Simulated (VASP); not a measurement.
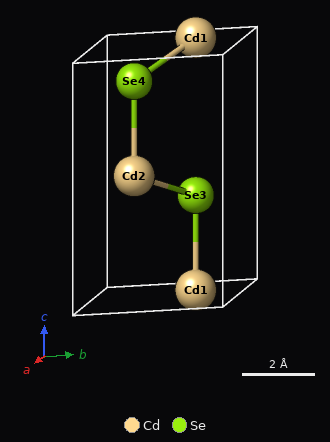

**Figure 1.** The starting structure (ball-and-stick view of the cell of the calculation, seen slightly off an axis; atoms are numbered from 1 in the order of the input).

Run report: CdSe, geometry relaxation

- system: CdSe (P6₃mc, 4 atoms in the cell)
- method: Kohn-Sham DFT of a periodic cell, PBE, VASP PAW PBE potentials, recommended, no spin polarisation (VASP 6.6.1)

The structure derives from an entry of the Crystallography Open Database.

## OSZICAR
```
N       E                     dE             d eps       ncg     rms          rms(c)
DAV:   1     0.260868536053E+03    0.26087E+03   -0.18429E+04  1584   0.163E+03
DAV:   2     0.378440351413E+01   -0.25708E+03   -0.25139E+03  1752   0.362E+02
DAV:   3    -0.116153298537E+02   -0.15400E+02   -0.15347E+02  1908   0.863E+01
DAV:   4    -0.117678132780E+02   -0.15248E+00   -0.15243E+00  1752   0.852E+00
DAV:   5    -0.117691236644E+02   -0.13104E-02   -0.13103E-02  1914   0.735E-01    0.742E+00
DAV:   6    -0.110191131941E+02    0.75001E+00   -0.17226E+00  1864   0.123E+01    0.599E+00
DAV:   7    -0.109888708729E+02    0.30242E-01   -0.51920E-01  1758   0.395E+00    0.261E+00
DAV:   8    -0.109889805587E+02   -0.10969E-03   -0.50141E-02  1710   0.247E+00    0.326E-01
DAV:   9    -0.109887226304E+02    0.25793E-03   -0.88595E-03  1860   0.114E+00    0.102E-01
DAV:  10    -0.109889092022E+02   -0.18657E-03   -0.95189E-04  1698   0.351E-01    0.773E-02
DAV:  11    -0.109890409933E+02   -0.13179E-03   -0.35809E-04  1698   0.129E-01    0.256E-02
DAV:  12    -0.109890019664E+02    0.39027E-04   -0.13902E-04  1834   0.114E-01    0.702E-03
DAV:  13    -0.109890049985E+02   -0.30321E-05   -0.21455E-05  1758   0.238E-02    0.673E-03
DAV:  14    -0.109890047946E+02    0.20392E-06   -0.60710E-07  1860   0.408E-03    0.396E-03
DAV:  15    -0.109890050234E+02   -0.22877E-06   -0.31415E-07  1480   0.246E-03    0.335E-04
DAV:  16    -0.109890050112E+02    0.12160E-07   -0.21789E-08   990   0.128E-03
   1 F= -.10989005E+02 E0= -.10989005E+02  d E =-.109890E+02
```

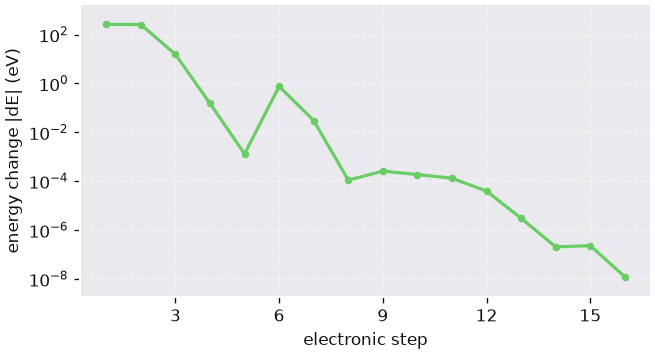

**Figure 2.** Convergence of the self-consistent field: energy change |dE| against the electronic step. It takes 16 electronic steps. The density is held fixed in the first few steps, and dE rises again when its update begins.

## Parts of OUTCAR
```
SYSTEM = CdSe
   EDIFF = 1E-7
   EDIFFG = -0.01
   ENCUT = 600
   GGA = PE
   IBRION = 2
   ISIF = 4
   ISMEAR = 0
   LASPH = .TRUE.
   LREAL = .FALSE.
   NELM = 80
   NSW = 40
   PREC = Accurate

 ion  position               nearest neighbor table
   1  0.333  0.667  0.005-   4 2.70   4 2.70   4 2.70   3 2.71
   2  0.667  0.333  0.505-   3 2.70   3 2.70   3 2.70   4 2.71
   3  0.333  0.667  0.380-   2 2.70   2 2.70   2 2.70   1 2.71
   4  0.667  0.333  0.880-   1 2.70   1 2.70   1 2.70   2 2.71

  LATTYP: Found a hexagonal cell.
 ALAT       =     4.4189990676
 C/A-ratio  =     1.6320505835

  Lattice vectors:

 A1 = (   4.4189990676,   0.0000000000,   0.0000000000)
 A2 = (  -2.2094995339,   3.8269654519,   0.0000000000)
 A3 = (   0.0000000000,   0.0000000000,   7.2120300069)

Analysis of symmetry for initial positions (statically):
=====================================================================
 Subroutine PRICEL returns:
 Original cell was already a primitive cell.

 Routine SETGRP: Setting up the symmetry group for a
 hexagonal supercell.

 Subroutine GETGRP returns: Found 12 space group operations
 (whereof  6 operations were pure point group operations)
 out of a pool of 24 trial point group operations.

The static configuration has the point symmetry C_3v.
 The point group associated with its full space group is C_6v.

Analysis of symmetry for dynamics (positions and initial velocities):
=====================================================================
 Subroutine PRICEL returns:
 Original cell was already a primitive cell.

 Routine SETGRP: Setting up the symmetry group for a
 hexagonal supercell.

 Subroutine GETGRP returns: Found 12 space group operations
 (whereof  6 operations were pure point group operations)
 out of a pool of 24 trial point group operations.

The dynamic configuration has the point symmetry C_3v.
 The point group associated with its full space group is C_6v.

 Subroutine INISYM returns: Found 12 space group operations
 (whereof  6 operations are pure point group operations),
 and found     1 'primitive' translations

----------------------------------------------------------------------------------------

                                     Primitive cell

  volume of cell :     121.9652

  direct lattice vectors                    reciprocal lattice vectors
     4.418999068  0.000000000  0.000000000     0.226295590  0.130651820  0.000000000
    -2.209499534  3.826965452  0.000000000     0.000000000  0.261303639  0.000000000
     0.000000000  0.000000000  7.212030007     0.000000000  0.000000000  0.138657216

  length of vectors
     4.418999068  4.418999068  7.212030007     0.261303639  0.261303639  0.138657216

  position of ions in fractional coordinates (direct lattice)
     0.333333333  0.666666667  0.004579928
     0.666666667  0.333333333  0.504579928
     0.333333333  0.666666667  0.380420072
     0.666666667  0.333333333  0.880420072

  ion indices of the primitive-cell ions
   primitive index   ion index
                 1           1
                 2           2
                 3           3
                 4           4

----------------------------------------------------------------------------------------

 KPOINTS: k-points

Automatic generation of k-mesh.
 Grid dimensions read from file:
 generate k-points for:    9    9    4

 Generating k-lattice:

  Cartesian coordinates                     Fractional coordinates (reciprocal lattice)
     0.025143954  0.014516869  0.000000000     0.111111111  0.000000000  0.000000000
     0.000000000  0.029033738  0.000000000     0.000000000  0.111111111  0.000000000
     0.000000000  0.000000000  0.034664304     0.000000000  0.000000000  0.250000000

  Length of vectors
     0.029033738  0.029033738  0.034664304

  Shift w.r.t. Gamma in fractional coordinates (k-lattice)
     0.000000000  0.000000000  0.000000000

 Subroutine IBZKPT returns following result:
 ===========================================

 Found     36 irreducible k-points:

 Following reciprocal coordinates:
            Coordinates               Weight
  0.000000  0.000000  0.000000      1.000000
  0.111111  0.000000  0.000000      6.000000
  0.222222  0.000000  0.000000      6.000000
  0.333333  0.000000  0.000000      6.000000
  0.444444  0.000000  0.000000      6.000000
  0.111111  0.111111  0.000000      6.000000
  0.222222  0.111111  0.000000     12.000000
  0.333333  0.111111  0.000000     12.000000
  0.444444  0.111111  0.000000      6.000000
  0.222222  0.222222  0.000000      6.000000
  0.333333  0.222222  0.000000     12.000000
  0.333333  0.333333  0.000000      2.000000
  0.000000  0.000000  0.250000      2.000000
  0.111111  0.000000  0.250000     12.000000
  0.222222  0.000000  0.250000     12.000000
  0.333333  0.000000  0.250000     12.000000
  0.444444  0.000000  0.250000     12.000000
  0.111111  0.111111  0.250000     12.000000
  0.222222  0.111111  0.250000     24.000000
  0.333333  0.111111  0.250000     24.000000
  0.444444  0.111111  0.250000     12.000000
  0.222222  0.222222  0.250000     12.000000
  0.333333  0.222222  0.250000     24.000000
  0.333333  0.333333  0.250000      4.000000
 [... further k-points ...]
   k-points           NKPTS =     36   k-points in BZ     NKDIM =     36   number of bands    NBANDS=     22
   number of dos      NEDOS =    301   number of ions     NIONS =      4
   total plane-waves  NPLWV =  77760
   dimension x,y,z NGX =    36 NGY =   36 NGZ =   60
   dimension x,y,z NGXF=    72 NGYF=   72 NGZF=  120
   ions per type =               2   2
   NGX,Y,Z   is equivalent  to a cutoff of  13.54, 13.54, 13.83 a.u.
   NGXF,Y,Z  is equivalent  to a cutoff of  27.09, 27.09, 27.66 a.u.
 SYSTEM =  CdSe
   PREC   = accura    normal or accurate (medium, high low for compatibility)
   ISTART =      0    job   : 0-new  1-cont  2-samecut
   ICHARG =      2    charge: 1-file 2-atom 10-const
   ISPIN  =      1    spin polarized calculation?
   LNONCOLLINEAR =      F non collinear calculations
   LSORBIT =      F    spin-orbit coupling
   LASPH  =      T    aspherical Exc in radial PAW
   ENCUT  =  600.0 eV  44.10 Ry    6.64 a.u.   8.83  8.83 14.40*2*pi/ulx,y,z
   NELM   =     80;   NELMIN=  2; NELMDL= -5     # of ELM steps
   EDIFF  = 0.1E-06   stopping-criterion for ELM
   LREAL  =      F    real-space projection
   EDIFFG = -.1E-01   stopping-criterion for IOM
   NSW    =     40    number of steps for IOM
   IBRION =      2    ionic relax: 0-MD 1-quasi-New 2-CG
   NFREE  =      1    steps in history (QN), initial steepest desc. (CG)
   ISIF   =      4    stress and relaxation
   ISYM   =      2    0-nonsym 1-usesym 2-fastsym
   POTIM  = 0.5000    time-step for ionic-motion
   TEBEG  =    0.0;   TEEND  =   0.0 temperature during run
   PSTRESS=    0.0 pullay stress
   NELECT =      36.0000    total number of electrons
   NUPDOWN=      -1.0000    fix difference up-down
   EMIN   =  10.00;   EMAX   =-10.00  energy-range for DOS
   EFERMI =   0.00;   METHOD = LEGACY
   ISMEAR =     0;   SIGMA  =   0.03  broadening in eV -4-tet -1-fermi 0-gaus
   EFERMI_NEDOS =   21; number of points for ismear=-14 and -15
   IALGO  =     38    algorithm
   IMIX   =      4    mixing-type and parameters
     AMIX     =   0.40;   BMIX     =  1.00
     AMIX_MAG =   1.60;   BMIX_MAG =  1.00
  volume/ion in A,a.u.               =      30.49       205.77
  Fermi-wavevector in a.u.,A,eV,Ry     =   1.090010  2.059820 16.165368  1.188121
  Thomas-Fermi vector in A             =   2.226225
   LORBIT       =      0    0 simple, 1 ext, 2 COOP (PROOUT), +10 PAW based schemes
   GGA     = PE    functional components
   LHFCALC =     F    Hartree Fock is set to
   AEXX    =    0.0000 exact exchange contribution
   IVDW    =     0    specifies the selected vdW correction
   LEPSILON=     F    determine dielectric tensor
   LRPA    =     F    only Hartree local field effects (RPA)
 conjugate gradient relaxation of ions
 non-spin polarized calculation
 Gauss-broadening in eV      SIGMA  =   0.03
  energy-cutoff  :      600.00
  volume of cell :      121.97
 maximum number of plane-waves:      4116
 NGX is ok and might be reduce to    36
   NGX = 17   NGY = 17   NGZ = 29

 number of electron      36.0000012 magnetization

 Free energy of the ion-electron system (eV)
  ---------------------------------------------------
  ext. energy  EPLUGINS =         0.00000000
  ---------------------------------------------------
  free energy    TOTEN  =       -10.98900501 eV

  energy without entropy =      -10.98900501  energy(sigma->0) =      -10.98900501

 E-fermi :   0.4872     XC(G=0):  -8.5179     alpha+bet : -5.9331

 val. band max:        0.3390740763   @ k =   0.0000   0.0000   0.0000
 cond. band min:       0.8269804976   @ k =   0.0000   0.0000   0.0000
 fundamental gap:      0.4879064213
 Fermi energy:         0.4871509410

 k-point     1 :       0.0000    0.0000    0.0000
  band No.  band energies     occupation
      1     -11.8414      2.00000
      2     -11.5318      2.00000
      3      -7.3542      2.00000
      4      -7.3497      2.00000
      5      -7.3497      2.00000
      6      -7.2961      2.00000
      7      -7.2961      2.00000
      8      -7.0890      2.00000
      9      -7.0890      2.00000
     10      -7.0403      2.00000
     11      -7.0403      2.00000
     12      -6.8222      2.00000
     13      -3.5968      2.00000
     14      -0.3174      2.00000
     15      -0.3174      2.00000
     16       0.3001      2.00000
     17       0.3391      2.00000
     18       0.3391      2.00000
     19       0.8270      0.00000
     20       2.4516      0.00000
     21       6.1857      0.00000
     22       6.1857      0.00000

 k-point     2 :       0.1111    0.0000    0.0000
  band No.  band energies     occupation
      1     -11.8099      2.00000
      2     -11.5173      2.00000
      3      -7.3450      2.00000
      4      -7.3387      2.00000
      5      -7.3229      2.00000
      6      -7.2823      2.00000
      7      -7.2811      2.00000
      8      -7.0942      2.00000
      9      -7.0891      2.00000
     10      -7.0495      2.00000
     11      -7.0382      2.00000
     12      -6.8040      2.00000
     13      -3.5318      2.00000
     14      -0.8131      2.00000
     15      -0.5141      2.00000
     16      -0.4510      2.00000
     17       0.2243      2.00000
     18       0.2620      2.00000
     19       1.6635      0.00000
     20       2.9505      0.00000
     21       5.8186      0.00000
     22       6.3542      0.00000

 k-point     3 :       0.2222    0.0000    0.0000
  band No.  band energies     occupation
      1     -11.7272      2.00000
      2     -11.4828      2.00000
      3      -7.3209      2.00000
      4      -7.3134      2.00000
      5      -7.2556      2.00000
      6      -7.2433      2.00000
      7      -7.2313      2.00000
      8      -7.1066      2.00000
      9      -7.0847      2.00000
     10      -7.0653      2.00000
     11      -7.0330      2.00000
     12      -6.7593      2.00000
     13      -3.3799      2.00000
     14      -1.7052      2.00000
     15      -1.4311      2.00000
     16      -0.7536      2.00000
     17      -0.0148      2.00000
     18       0.0646      2.00000
     19       2.5406      0.00000
     20       3.6344      0.00000
     21       5.4558      0.00000
     22       6.2932      0.00000

 k-point     4 :       0.3333    0.0000    0.0000
  band No.  band energies     occupation
      1     -11.6254      2.00000
      2     -11.4500      2.00000
      3      -7.2982      2.00000
      4      -7.2907      2.00000
      5      -7.2048      2.00000
      6      -7.2015      2.00000
      7      -7.1399      2.00000
      8      -7.1113      2.00000
      9      -7.0704      2.00000
     10      -7.0390      2.00000
     11      -7.0261      2.00000
     12      -6.7145      2.00000
     13      -3.3247      2.00000
     14      -2.4514      2.00000
     15      -2.0005      2.00000
     16      -1.0564      2.00000
     17      -0.3858      2.00000
     18      -0.1548      2.00000
     19       3.1196      0.00000
     20       3.7427      0.00000
     21       5.3643      0.00000
     22       6.0285      0.00000

 k-point     5 :       0.4444    0.0000    0.0000
  band No.  band energies     occupation
      1     -11.5488      2.00000
      2     -11.4381      2.00000
      3      -7.2868      2.00000
      4      -7.2799      2.00000
      5      -7.1758      2.00000
      6      -7.1679      2.00000
      7      -7.1429      2.00000
      8      -7.1093      2.00000
      9      -7.0549      2.00000
     10      -7.0202      2.00000
     11      -6.8875      2.00000
     12      -6.7241      2.00000
     13      -3.4581      2.00000
     14      -2.9214      2.00000
     15      -2.0105      2.00000
     16      -1.2378      2.00000
     17      -0.7391      2.00000
     18      -0.2933      2.00000
     19       3.3539      0.00000
     20       3.6690      0.00000
     21       5.1619      0.00000
     22       6.1510      0.00000

 [... the levels of 18 k-points are left out ...]

 k-point    24 :       0.3333    0.3333    0.2500
  band No.  band energies     occupation
      1     -11.4608      2.00000
      2     -11.4608      2.00000
      3      -7.2789      2.00000
      4      -7.2190      2.00000
      5      -7.2190      2.00000
      6      -7.1812      2.00000
      7      -7.0877      2.00000
      8      -7.0877      2.00000
      9      -7.0840      2.00000
     10      -7.0618      2.00000
     11      -6.7269      2.00000
     12      -6.7269      2.00000
     13      -3.2784      2.00000
     14      -3.2784      2.00000
     15      -2.1619      2.00000
     16      -1.3302      2.00000
     17      -0.9581      2.00000
     18      -0.9581      2.00000
     19       4.3881      0.00000
     20       4.3881      0.00000
     21       5.1471      0.00000
     22       6.5886      0.00000

 [... further k-points ...]

------------------------ aborting loop because EDIFF is reached ----------------------------------------

  FORCE on cell =-STRESS in cart. coord.  units (eV):
  Direction    XX          YY          ZZ          XY          YZ          ZX
  --------------------------------------------------------------------------------------
  -------------------------------------------------------------------------------------
  Total       -0.6439585     -0.6439585     -0.6422797      0.0000000      0.0000000      0.0000000
  in kB       -8.4592625     -8.4592625     -8.4372088      0.0000000      0.0000000      0.0000000
  external PRESSURE =      -8.4519112 kB  Pullay stress =       0.0000000 kB

 VOLUME and BASIS-vectors are now :
 -----------------------------------------------------------------------------
  energy-cutoff  :      600.00
  volume of cell :      121.97
      direct lattice vectors                 reciprocal lattice vectors
     4.418999068  0.000000000  0.000000000     0.226295590  0.130651820  0.000000000
    -2.209499534  3.826965452  0.000000000     0.000000000  0.261303639  0.000000000
     0.000000000  0.000000000  7.212030007     0.000000000  0.000000000  0.138657216

 POSITION                                       TOTAL-FORCE (eV/Angst)
 -----------------------------------------------------------------------------------
     -0.00000      2.55131      0.03303        -0.000000     -0.000000      0.000795
      2.20950      1.27566      3.63905        -0.000000     -0.000000      0.000795
     -0.00000      2.55131      2.74360         0.000000      0.000000     -0.000795
      2.20950      1.27566      6.34962        -0.000000      0.000000     -0.000795
 -----------------------------------------------------------------------------------
    total drift:                               -0.000000     -0.000000      0.000352

  FREE ENERGIE OF THE ION-ELECTRON SYSTEM (eV)
  ---------------------------------------------------
  free  energy   TOTEN  =       -10.9890050112 eV

  energy  without entropy=      -10.9890050112  energy(sigma->0) =      -10.98900501

 reached required accuracy - stopping structural energy minimisation
```

## CONTCAR
```
CdSe
   1.00000000000000
     4.4189990675999997    0.0000000000000000    0.0000000000000000
    -2.2094995338999999    3.8269654519000000    0.0000000000000000
     0.0000000000000000    0.0000000000000000    7.2120300069000001
  Cd              Se
     2     2
Direct
     0.3333333332999970    0.6666666667000030    0.0045799279776162
     0.6666666667000030    0.3333333332999970    0.5045799279776162
     0.3333333332999970    0.6666666667000030    0.3804200720223818
     0.6666666667000030    0.3333333332999970    0.8804200720223818

  0.00000000E+00  0.00000000E+00  0.00000000E+00
  0.00000000E+00  0.00000000E+00  0.00000000E+00
  0.00000000E+00  0.00000000E+00  0.00000000E+00
  0.00000000E+00  0.00000000E+00  0.00000000E+00
```

This output came from the following input.

## INCAR
```
SYSTEM = CdSe
ALGO = Normal ; EDIFF = 1E-7
EDIFFG = -0.01 ; ENCUT = 600
GGA = PE ; IBRION = 2
ISIF = 4 ; ISMEAR = 0
LASPH = .TRUE. ; LCHARG = .FALSE.
LREAL = .FALSE. ; LWAVE = .FALSE.
NELM = 80 ; NSW = 40
PREC = Accurate ; SIGMA = 0.03
```

## KPOINTS
```
k-points
0
G
  9 9 4
  0 0 0
```

## POSCAR
```
CdSe                                    
1.0
    4.4189990676     -0.0000000000      0.0000000000
   -2.2094995339      3.8269654519      0.0000000000
    0.0000000000      0.0000000000      7.2120300069
  Cd              Se            
     2     2
Direct
     0.3333333332999970    0.6666666667000030    0.0045799279776138
     0.6666666667000030    0.3333333332999970    0.5045799279776138
     0.3333333332999970    0.6666666667000030    0.3804200720223842
     0.6666666667000030    0.3333333332999970    0.8804200720223843
```

Command:
```bash
cat potpaw_PBE.64/Cd/POTCAR potpaw_PBE.64/Se/POTCAR > POTCAR
mpirun -np 1 vasp_std > vasp.out
```

## Results in brief

```csv
quantity,value
outcome,converged
space group (tolerance 0.01 Å),P6₃mc (186)
electrons treated,36
free energy,−10.9890 eV
Fermi energy,0.487 eV
gap on the k-point mesh,0.49 eV
pressure,−0.85 GPa
final volume,121.97 Å³
largest force (length of the vector),0.001 eV/Å
hardware,"1 thread of Intel Xeon (Sapphire Rapids), 64 GiB of memory available, shared host"
wall time,79 s
peak memory,0.32 GiB
```
